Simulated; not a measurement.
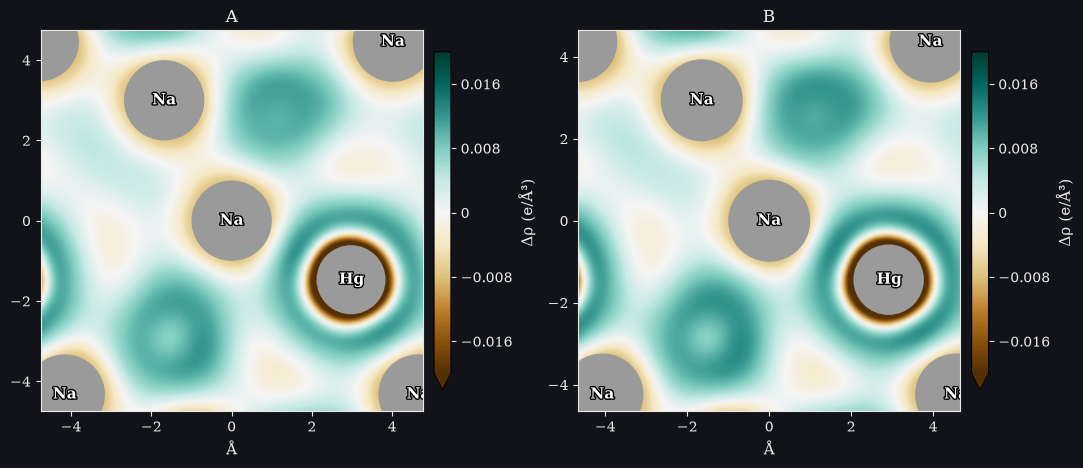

Na3Hg: deformation density on the (111) plane of the conventional cell at two volumes, with the same fractional coordinates and one colour scale. Grey discs cover the cores. Panel B has 94 % of the volume of panel A.

Space group P6_3/mmc. The cell comes from a database of computed structures, not from a measurement.

Computed with DFT PBE, scalar-relativistic, plane waves, PAW.

> What changes between the database cell and the scaled one?

From A to B, Hg–Na goes from 3.32 to 3.25 Å, and Δρ at its midpoint from +0.011 to +0.012 e/Å³.
- The pressure is 0.5 GPa in A and 1.6 GPa in B.
- The rearranged charge is 0.09 e an atom in A and 0.09 e in B.

Run times: 53 s (base cell) and 54 s (scaled cell), on 2 threads of Arm Neoverse N1, with other jobs on the host.
